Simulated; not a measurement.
**Single-point calculation of Ti₃AlC**

Ti₃AlC (5 atoms in the cell), computed with DFT PBE, scalar-relativistic, plane waves, PAW, no spin polarisation.

The structure derives from a Materials Project entry. Figures and captions count atoms from 1; the log counts them from 0 in places.

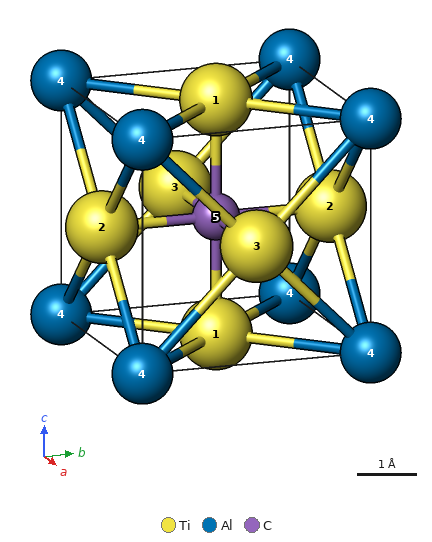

Fig. 1: The input geometry (ball-and-stick view of the cell of the calculation, seen slightly off an axis; atoms are numbered from 1 in the order of the input).

Summary:

| quantity | value |
| --- | --- |
| outcome | converged |
| space group (tolerance 0.01 Å) | Pm-3m (221) |
| electrons treated | 43 |
| free energy | −8290.4601 eV |
| Fermi energy | 12.384 eV |
| gap on the k-point mesh | none (metallic) |
| pressure | 1.07 GPa |
| largest force (length of the vector) | under 0.001 eV/Å |
| hardware | 1 thread of Intel Xeon (Sapphire Rapids), 32 GiB of memory available, shared host |
| wall time | 1.3 s |
| peak memory | 0.38 GiB |

Input file:
```yaml
crystal:
  lattice:
    - [4.16993733, 0.0, 0.0]
    - [0.0, 4.16993733, 0.0]
    - [0.0, 0.0, 4.16993733]
  atoms:
    - { symbol: Ti, position: [0.5, 0.5, 0.0] }
    - { symbol: Ti, position: [0.5, 0.0, 0.5] }
    - { symbol: Ti, position: [0.0, 0.5, 0.5] }
    - { symbol: Al, position: [0.0, 0.0, 0.0] }
    - { symbol: C, position: [0.5, 0.5, 0.5] }
basis:
  ecutwfc: 420
kpoints:
  mp_grid: { grid: [4, 4, 4] }
hamiltonian:
  xc: pbe
scf:
  occupations: { method: gaussian, width: 0.1 }
output:
  forces: true
  stress: true
  eigenvalues: true
```

Launched with:
```bash
dft run input.yaml --threads 1 --pin off --max-ram 2560MiB --backend cpu --events-out ev --progress --plain --runs-dir out
```

Log:
```
Engine: dft, x86_64-unknown-linux-gnu
Pseudopotentials: kind: paw
Pseudopotential: Ti, paw, valence charge 12, recommended cutoff 420 eV (normal), Ti.paw
Pseudopotential: Al, paw, valence charge 3, recommended cutoff 420 eV (normal), Al.paw
Pseudopotential: C, paw, valence charge 4, recommended cutoff 420 eV (normal), C.paw
Functional definition: PBE
  parameter kappa = 0.804
  parameter beta = 0.06672455060314922
  exchange = pbe_x(kappa = kappa, mu = beta*pi^2/3)
  correlation = pbe_c(beta = beta)
Crystal: 5 atoms, lattice volume = 72.508 Å³
Basis set: ecut = 420 eV, 1365 PW (Γ), exchange–correlation on 60×60×60 points (8 copies of the dense FFT grid, shifted against one another)
Bands: 27, of which v1, the nominal top of the filled ones, is band 22 counted from 1 (21 counted from 0)
Symmetry: 48 space group operations
Space group: Pm-3m (ITA 221), of the structure as read, at distance tolerance 4.2e-5 Å
k-points: 10 of 64
Non-local potential: Ti, projectors of the file, l = 0: 3, l = 1: 2, l = 2: 3, l = 3: 1
Non-local potential: Al, projectors of the file, l = 0: 2, l = 1: 2, l = 2: 1
Non-local potential: C, projectors of the file, l = 0: 2, l = 1: 2, l = 2: 1
PAW form: soft (Blöchl's): semilocal exchange-correlation on the pseudo side does not see the compensation charge
PAW one-centre angular grid: Ti, 590 points (default); XC on 64 Gauss nodes
PAW one-centre angular grid: Al, 110 points (default); XC on 64 Gauss nodes
PAW one-centre angular grid: C, 110 points (default); XC on 64 Gauss nodes
Initial density: superposition of atomic densities (neutral atoms: chi_scale 0, normalization atom), corrected by the library's trained network
Initial wavefunctions: pseudopotential atomic-orbital guess
Functional: x = pbe(κ = 0.804, μ = 0.2195149727645171), c = pbe(β = 0.06672455060314922)
SCF iter   1: F=—  HF=-8290.470911 eV  |F-HF|=—  |Δ(HF+E_count)|=         —  Δρ=6.39e-3  dr2=4.54e-2  ethr=1.77e-3  ⟨swp⟩=4.6  Hψ=1096  notcnv=0
preconditioner: auto → Kerker (q_TF=auto, 2.501 Å⁻¹)  [metal: Δε(μ)=0.090 eV  Ē_g=4.631 eV  σ=0.100 eV  W_gap=0.47  n_scr=18 (ndim 8)  ℏωp=19.0 eV  f_vac=0.000  D(μ)=4.01/eV (n_scr^D=32)]
SCF iter   2: F=—  HF=-8290.461556 eV  |F-HF|=—  |Δ(HF+E_count)|=   9.35e-3  Δρ=2.16e-3  dr2=5.95e-3  ethr=1.06e-4  ⟨swp⟩=2.0  Hψ=391  notcnv=0
preconditioner: auto → Resta (q_TF=auto, 2.501 Å⁻¹)  ε∞=17.6  [insulator: Δε(μ)=0.104 eV  Ē_g=4.670 eV  σ=0.100 eV  W_gap=0.54  n_scr=18 (ndim 8)  ℏωp=19.0 eV  f_vac=0.000  D(μ)=3.91/eV (n_scr^D=32)  ε∞_Penn≈17.6]
SCF iter   3: F=—  HF=-8290.460371 eV  |F-HF|=—  |Δ(HF+E_count)|=   1.18e-3  Δρ=6.85e-4  dr2=5.12e-4  ethr=1.38e-5  ⟨swp⟩=2.0  Hψ=321  notcnv=0
SCF iter   4: F=—  HF=-8290.460263 eV  |F-HF|=—  |Δ(HF+E_count)|=   1.08e-4  Δρ=2.14e-4  dr2=4.35e-5  ethr=1.19e-6  ⟨swp⟩=2.1  Hψ=334  notcnv=0
SCF iter   5: F=—  HF=-8290.460075 eV  |F-HF|=—  |Δ(HF+E_count)|=   1.88e-4  Δρ=3.66e-5  dr2=7.17e-7  ethr=1.01e-7  ⟨swp⟩=2.1  Hψ=353  notcnv=0
SCF iter   6: F=-8290.460075 eV  HF=-8290.460075 eV  |F-HF|=1.25e-8  |Δ(HF+E_count)|=   2.26e-9  Δρ=6.22e-6  dr2=2.86e-8  ethr=2.33e-10  ⟨swp⟩=6.6  Hψ=1057  notcnv=0
SCF 1 converged in 6 iterations: F = -8290.460075 eV  dr2 = 2.86e-8
  greatest PAW one-centre occupation: 0.999 electrons in one spin orbital (limit 2), on the Ti atom at site 2 (counted from 0), in its partial waves of l = 0
```

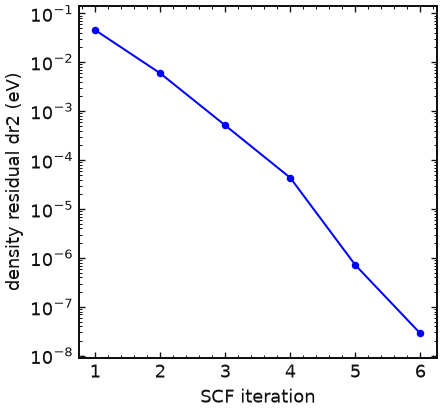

Fig. 2: Convergence of the self-consistent field: density residual dr2 against the SCF iteration. The residual falls at every step.

```
SCF converged after 6 iterations
Free energy (F): -8290.460075 eV
Harris-Foulkes:  -8290.460075 eV  (|F-HF|=1.25e-8)
Internal energy: -8290.440878 eV  (E = F + TS)
E sigma→0 (E₀):  -8290.450477 eV
Entropy (-TS):   -0.019197 eV (-3.839 meV/atom)
Fermi energy:    12.383691 eV
--- Per-component energies (eV) ---
  E_band       = -474.512309
  E_kinetic    = 932.041400
  E_local      = -3082.462526  (includes V_loc(G=0)·N_el)
  E_nonlocal   = 59.177415
  E_hartree    = 1297.938594
  E_xc         = -382.601448
  E_vxc        = -457.643889  (∫ρ·V_xc dr)
  E_paw        = -3708.564778  (= ΣΔE_a)
  E_vpaw       = -521.505277  (= ΣTr[D̂ρ^β])
  E_aug_tail   = 0.000392  (compensation charges beyond the density's cutoff)
  E_ewald      = -3405.969928
  E_smearing   = -0.019197  (= −TS)
  E_closure    = -0.000000  (closes the sum)
  Σ components = -8290.460075   (vs F -8290.460075, Δ=0.00e0)
--- Forces (eV/Å), atoms counted from 1 ---
  atom   1  Ti     0.00000000     0.00000000    -0.00000000
  atom   2  Ti    -0.00000000    -0.00000000    -0.00000000
  atom   3  Ti     0.00000000     0.00000000     0.00000000
  atom   4  Al    -0.00000000     0.00000000    -0.00000000
  atom   5  C      0.00000000     0.00000000     0.00000000
  max |Σ_I F_I| component: 5.51e-29 eV/Å
--- Stress (GPa, compression-positive) ---
        1.068433       0.000000       0.000000
        0.000000       1.068433      -0.000000
        0.000000      -0.000000       1.068433
  P = ⅓ Tr σ = 1.0684 GPa (10.684 kbar)
--- Band table (eV; the first three rows and the last of 10) ---
  k-point 0: bands = ["-44.5425", "-44.4314", "-44.4314", "-20.9894", "-20.9894", "-20.9894", "-20.7400", "-20.7400", "-20.7400", "-20.5619", "-20.5619", "-20.5619", "0.5431", "5.4395", "10.4647", "10.4647", "10.4647", "10.5916", "10.5916", "10.8803", "10.8803", "10.8803", "13.7591", "13.7591", "13.7591", "14.5158", "14.5158"]
  k-point 1: bands = ["-44.5283", "-44.4456", "-44.4313", "-20.9552", "-20.9552", "-20.9353", "-20.7521", "-20.7521", "-20.7438", "-20.6295", "-20.5849", "-20.5849", "0.9189", "5.7754", "8.9568", "10.0350", "10.0350", "10.3836", "10.9549", "10.9549", "11.0827", "11.0871", "13.1174", "13.4455", "13.6949", "13.6949", "14.5244"]
  k-point 2: bands = ["-44.5054", "-44.4685", "-44.4311", "-20.9084", "-20.9084", "-20.8237", "-20.7766", "-20.7766", "-20.7545", "-20.7476", "-20.6079", "-20.6079", "1.3800", "6.0218", "8.6131", "8.9275", "9.7730", "9.7730", "10.8626", "10.8626", "11.3509", "11.8210", "13.0525", "13.0686", "13.8647", "13.8647", "14.1559"]
  k-point 9: bands = ["-44.4679", "-44.4679", "-44.4679", "-21.1908", "-20.9548", "-20.9548", "-20.9548", "-20.6088", "-20.6088", "-20.6088", "-20.5246", "-20.5246", "3.1595", "7.1242", "7.1242", "7.1242", "7.2290", "10.8612", "10.8612", "10.8612", "12.4631", "12.4631", "12.4631", "12.8423", "12.8423", "12.8423", "14.2366"]
```

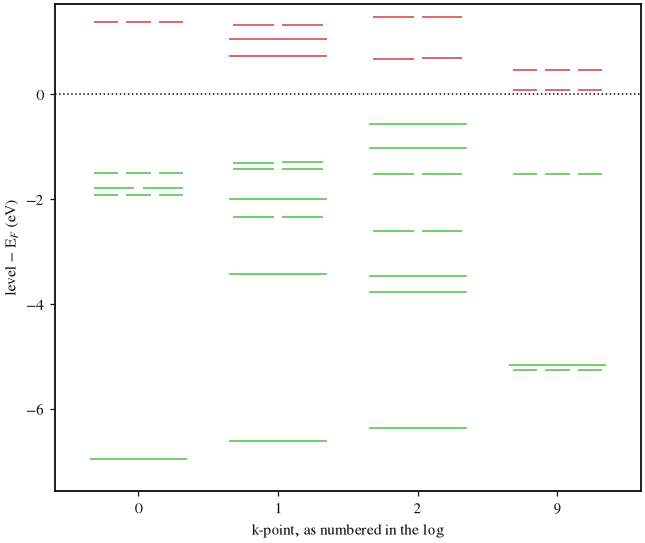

Fig. 3: Kohn–Sham levels near the Fermi level (dotted) at the few k-points that the log prints; levels within 0.02 eV of each other stand side by side. The system is metallic on the full mesh.
